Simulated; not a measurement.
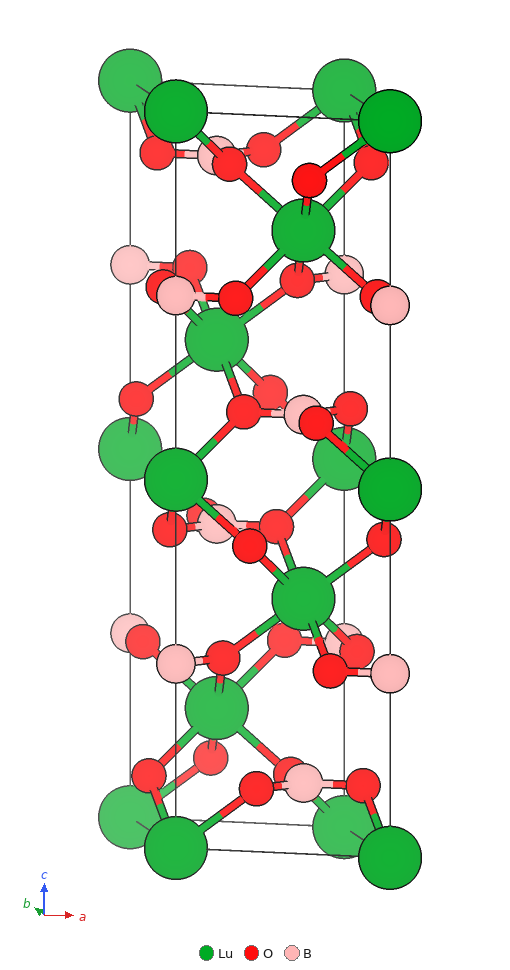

Drawn in the ball-and-stick manner and seen slightly off an axis. Atoms at the boundary of the conventional unit cell (the box) are drawn once for each face, edge or corner they touch. Cell: a = 4.95 Å, b = 4.95 Å, c = 16.33 Å, α = 90.00°, β = 90.00°, γ = 120.00°.

About the cell: it is a structure as deposited in the Crystallography Open Database, scaled to 102.2 % of the listed volume, and it is unrelaxed. It went into a calculation with the program.

Explain the picture.

The solid is LuBO3. Symmetry: R-3c (No. 167), rhombohedral (trigonal R) lattice. With Z = 6, the cell contains 6 Lu, 6 B, 18 O. The Lu atoms are each bonded to six O in an octahedral arrangement at about 2.3 Å. O is coordinated by two Lu and one B in a distorted trigonal planar arrangement (about 2.3 Å to Lu, 1.4 Å to B). Each B atom is coordinated by three O in a trigonal planar arrangement at about 1.4 Å. The bonds build a three-dimensional framework.

The calculation used an electronic-structure code, DFT, PAW plane waves, PBE, with plane-wave cutoff 420 eV, k-points about 0.24 Å⁻¹ apart, Fermi-Dirac smearing of 0.1 eV, no spin polarisation.

Is it conducting or gapped at this level?

An insulator at this level, with a gap of 5.05 eV on the k-mesh.

What does a Bader analysis give?

Lu +2.25 e; B +2.34 e; O -1.53 e.

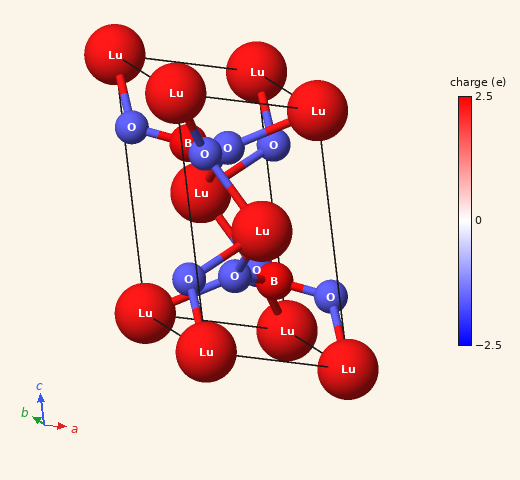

The atoms coloured by those charges. The run's cell of 10 atoms is drawn, so axes and origin can differ from the first picture.

Does the calculation find this structure at rest?

No. The largest force is 0.35 eV/Å, on O. The pressure is 1.1 GPa, so the cell would expand.

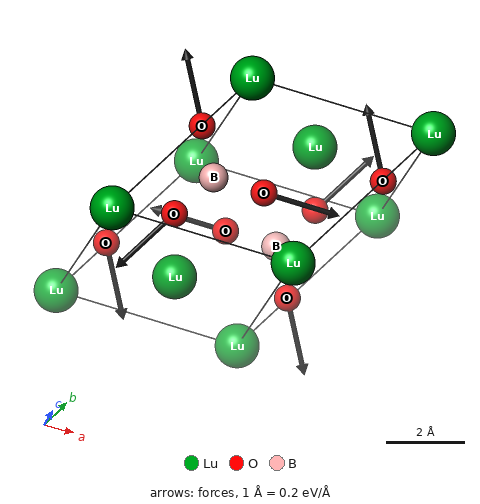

The forces as arrows. The run's cell of 10 atoms is drawn, so axes and origin can differ from the first picture.

The run behind this (10 atoms in its input) took 2.4 min on one thread (processor not recorded). The program was a development build.
